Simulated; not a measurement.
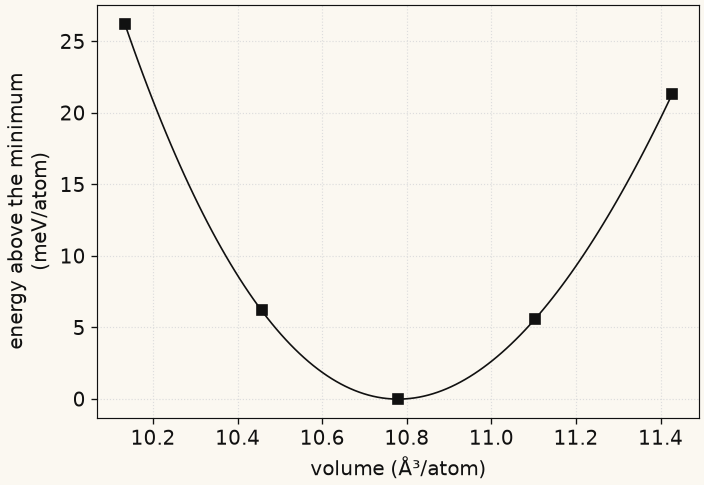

The figure shows the energy above the minimum against volume.

Computed with an electronic-structure code: third-order Birch-Murnaghan fit to density functional energies at scaled volumes of the given relaxed cell, shape and atoms relaxed at each volume (as far as symmetry leaves them free); energies count from the fitted minimum; plane waves with PAW datasets, Γ-centred k mesh. Level: PBEsol, no spin polarisation.

**For which of these solids was it computed?**
A. Ti₃Al₅, Pmmm (No. 47)
B. MgO₂, Pa-3 (No. 205)
C. Sc₃CoC₄, Immm (No. 71)

C, Sc₃CoC₄: energy above the minimum from 0.0 meV/atom to 26.2 meV/atom, V0 10.78 Å³/atom, B0 195 GPa. The others give: Ti₃Al₅, energy above the minimum from 0.0 meV/atom to 99.6 meV/atom, V0 15.65 Å³/atom, B0 115 GPa; MgO₂, energy above the minimum from −0.1 meV/atom to 72.2 meV/atom, V0 9.454 Å³/atom, B0 135 GPa.

For Sc₃CoC₄, limits of the calculation: no spin polarisation, a magnetic state may lie lower.

Time and hardware: 21 of the runs behind this (inputs of 8 to 12 atoms) needed 3.7 s to 14 min of wall time each (median 30 s), on 2 to 4 threads of various Arm Neoverse and Intel Xeon processors. The hosts were shared, so the times are rough. The program was a development build.
